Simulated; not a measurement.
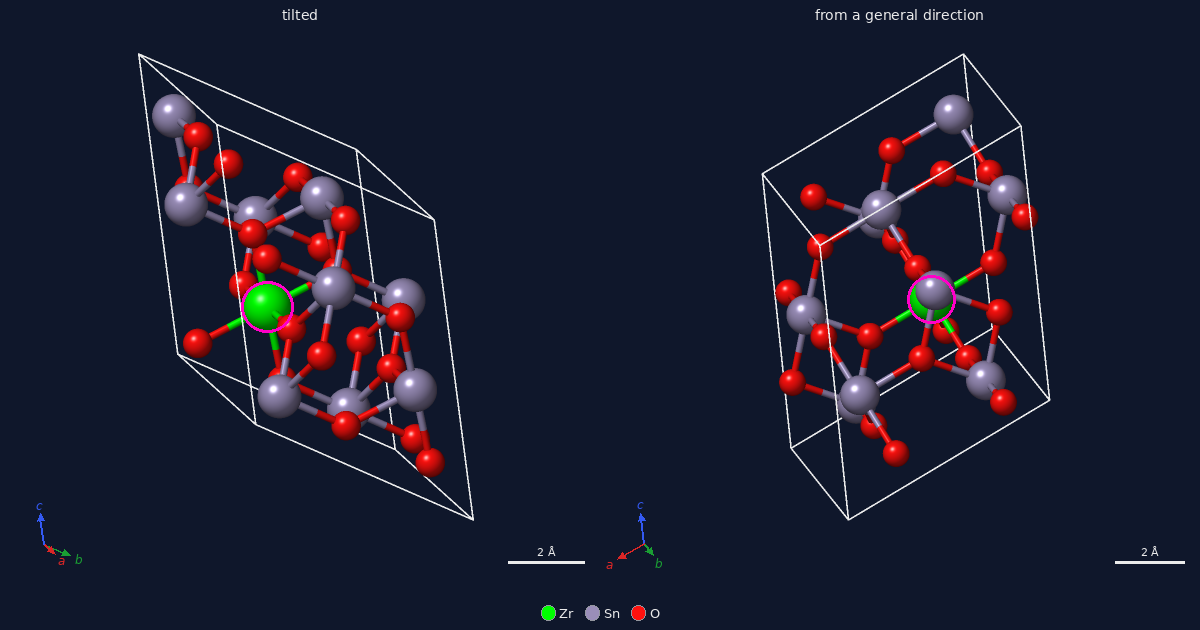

View slightly off an axis and from a general direction, drawn as a ball-and-stick model. The wireframe shows the supercell. The host is SnO2, in a cell of 24 sites, and the cell is neutral. A ring marks the defect's site.

**What imperfection does the supercell contain?**

Zirconium on a tin site (a substitutional impurity). It is bonded to six O in a distorted octahedral arrangement at about 2.1 Å. Some metal-metal contacts may not be counted.

The atoms were relaxed in the host's cell with DFT PBE, scalar-relativistic, plane waves, PAW.

Time and hardware: the PBE relaxation behind this (24 atoms in its input) needed 9.7 s (wall time) on 8 threads of Arm Neoverse V2, with a peak memory of 1.6 GiB. The machine was shared, so the time is rough. The program was a development build.
